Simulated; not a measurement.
**AlN: density, localisation and related maps**

Input

```
crystal:
  lattice:
    - [0.0, 2.2015871043, 2.2015871043]
    - [2.2015871043, 0.0, 2.2015871043]
    - [2.2015871043, 2.2015871043, 0.0]
  atoms:
    - { symbol: Al, position: [0.0029474915, -0.0029474915, -0.0029474915] }
    - { symbol: "N", position: [0.7443222778, 0.7556777222, 0.7556777222] }
basis:
  ecutwfc: 420
kpoints:
  mp_grid: { grid: [10, 10, 10] }
hamiltonian:
  xc: pbe
scf:
  occupations: { method: gaussian, width: 0.05 }
output:
  forces: true
  stress: true
  eigenvalues: true
  write_density: true
  write_potential: true
  elf: true
  volumetric_format: npy
```

Launched as:

```sh
dft run input.yaml --threads 2 --pin off --max-ram 5120MiB --backend cpu --events-out ev --progress --plain --runs-dir out
```

Below, planes, directions and counts refer to the conventional cell (a = 3.11 Å, b = 3.11 Å, c = 4.40 Å, α = 90.00°, β = 90.00°, γ = 90.00°).

Space group Imm2; a cell that goes back to a database of computed crystals (as listed there, or changed since), not necessarily the ambient phase; not relaxed (largest force 0.5 eV/Å).

The calculation used DFT PBE, scalar-relativistic, plane waves, PAW.

The density is the valence pseudo-density of a PAW calculation; it isn't the true density close to the nuclei.

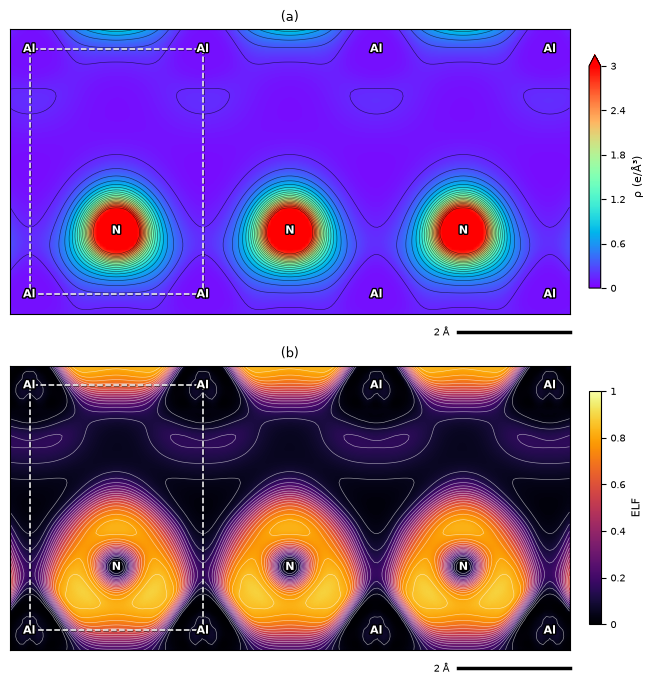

Figure 1. (a) valence pseudo-density; (b) electron localisation function on the (100) plane of the conventional cell.

> Interpret the plot.

The section cuts through Al and N sites. Al–N (1.93 Å): ρ is about 0.64 e/Å³ halfway; the ELF peaks at about 0.90 in the valence shell of N, 0.8 Å from its nucleus, and is about 0.85 at the midpoint. Between the atoms the lowest density in this plane is 0.05 e/Å³.

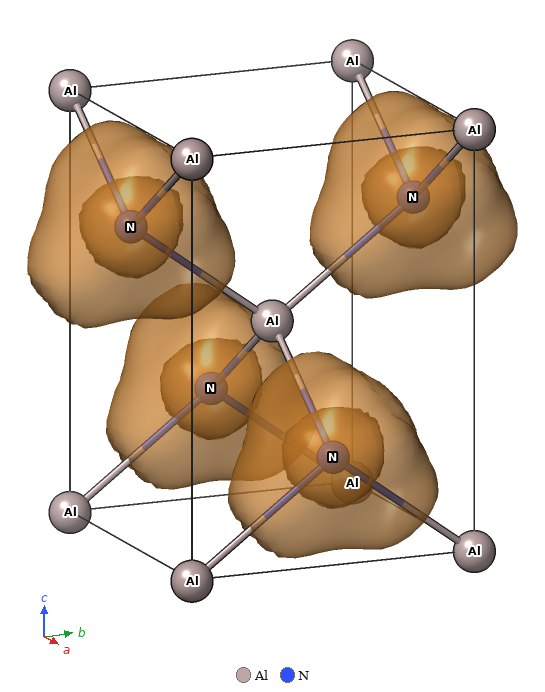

Figure 2. Isosurface of the electron localisation function at 0.75 (orange), seen slightly off an axis. Core shells and regions of very low density are left out. Sticks mark near contacts.

> Identify the bonds, lone pairs and shells in this picture.

The ELF exceeds this value in two regions on N in which the atom's valence shell and bonds are merged, counted in one cell of 4 atoms. Regions shared between cells count once.


Al–N (1.88 Å): the ELF peaks at about 0.90 in the valence shell of N, 0.8 Å from its nucleus, and is about 0.85 at the midpoint.

> Does the calculation give a band gap?

It is gapped, with a Kohn–Sham gap of 3.2 eV at the computed k-points (the band edges may lie off the mesh, which would make the gap smaller).

Run time: the PBE single point behind this (2 atoms in its input) took 1.6 s (wall time) on 2 threads of Intel Xeon Platinum 8488C (Sapphire Rapids), with a peak memory of 0.39 GiB. The host was shared, so the time is rough. The program was a development build.
